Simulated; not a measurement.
System: Al3BP3 (slab).

Input file:

```
crystal:
  lattice:
    - [3.8738995426, 0.0, 0.0]
    - [0.0, 3.8738995426, 0.0]
    - [0.0, 0.0, 25.8481515905]
  atoms:
    - { symbol: P, position: [0.0, 0.5, 0.3288436301] }
    - { symbol: Al, position: [0.5, 0.5, 0.3818311837] }
    - { symbol: P, position: [0.5, 0.0, 0.4348187373] }
    - { symbol: Al, position: [0.0, 0.0, 0.4857161761] }
    - { symbol: P, position: [0.0, 0.5, 0.5410221779] }
    - { symbol: Al, position: [0.5, 0.5, 0.5937737994] }
    - { symbol: B, position: [0.0, 1.0, 0.5651450598], spin: 1.0 }
basis:
  ecutwfc: 500
kpoints:
  mp_grid: { grid: [7, 7, 1] }
hamiltonian:
  xc: r2scan
scf:
  occupations: { method: gaussian, width: 0.05 }
output:
  forces: true
  eigenvalues: true
  populations: true
  write_density: true
  write_potential: true
  elf: true
  volumetric_format: npy
magnetization:
  spin_polarized: true
relax:
  adjacent_minimum: "off"
  f_tol: 0.03
  max_steps: 70
  constraints: [{ sites: [0, 1, 2] }]
efield:
  axis: 3
  dipole_correction: true
  ramp_width: 0.04
```

Launched as:

```sh
dft run input.yaml --threads 2 --pin off --max-ram 5120MiB --backend cpu --events-out ev --progress --plain --runs-dir out
```

The fields are those of the run's last geometry, not of the input's.

Relaxed with some atoms or directions held in place (force components of up to 0.9 eV/Å remain); spin-polarised.

Method: DFT r2SCAN, scalar-relativistic, plane waves, PAW.

Question: What will maps of the valence pseudo-density and electron localisation function show?

Answer: Al–P (2.32 Å): ρ at the midpoint is about 0.56 e/Å³; the ELF peaks at about 0.95 between the atoms.

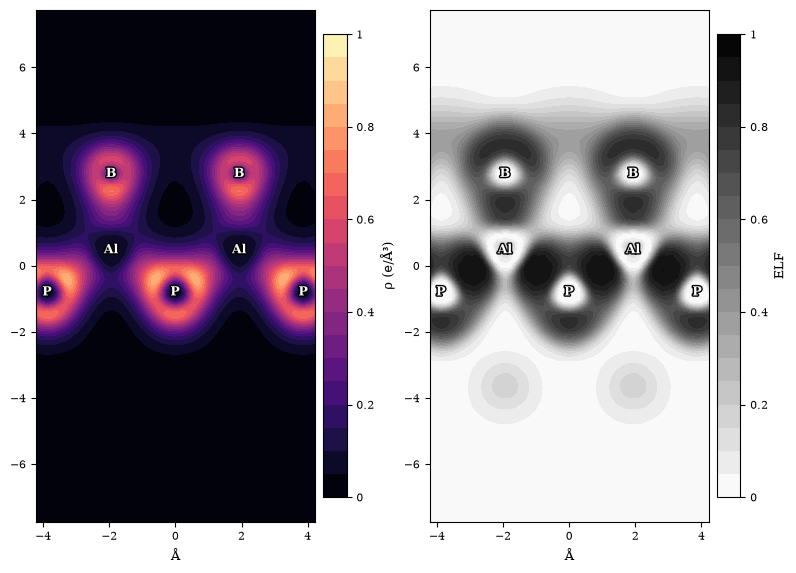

Computed valence pseudo-density and electron localisation function on the (010) plane of the calculation cell, a cut from vacuum to vacuum, in this order. 

Core electrons are frozen (PAW), and the valence fields are smoothed inside the atomic spheres.

Run time: the r2SCAN relaxation behind this (7 atoms in its input) took 4 min of wall time on 2 threads of Intel Xeon Platinum 8488C (Sapphire Rapids), with a peak memory of 1.4 GiB. The host was shared with other jobs. The program was a development build.
